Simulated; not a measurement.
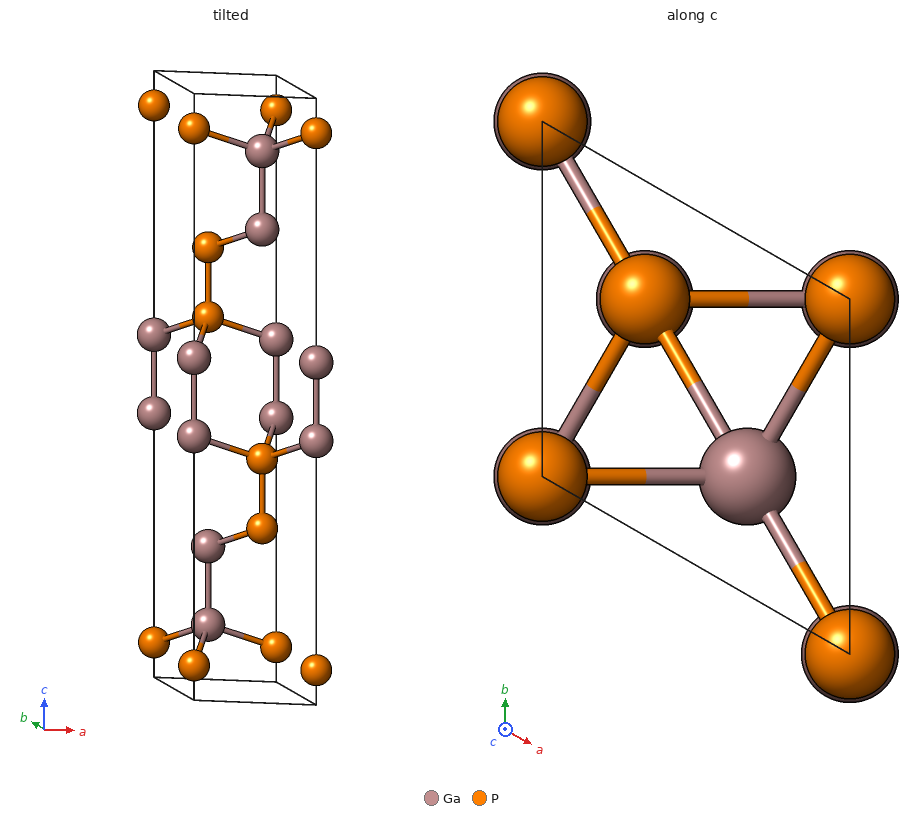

This ball-and-stick model is shown slightly off an axis and along the c axis. The parallelepiped is the conventional unit cell. Cell: a = 3.886 Å, b = 3.886 Å, c = 19.292 Å, α = 90.00°, β = 90.00°, γ = 120.00°.

Description:

The stoichiometry is GaP. The lattice is rhombohedral (trigonal R) and the space group R-3m (No. 166). With Z = 6, the cell contains 6 Ga, 6 P. The neighbours of Ga are three P and one Ga in a tetrahedral arrangement (about 2.4 Å to P, 2.5 Å to Ga). About every P there are three Ga and one P in a distorted tetrahedral arrangement (about 2.4 Å to Ga, 2.2 Å to P). The bonds build a three-dimensional framework.

Origin of the cell: a structure listed in the Materials Project. Earlier steps of the study may have refined or changed the cell and positions. It was the input of a calculation with the program.

Cost: the r2SCAN single point behind this (4 atoms in its input) took 10 s of wall time on one thread of Arm Neoverse V2, with a peak memory of 0.55 GiB. The host was shared, and the program was a development build.
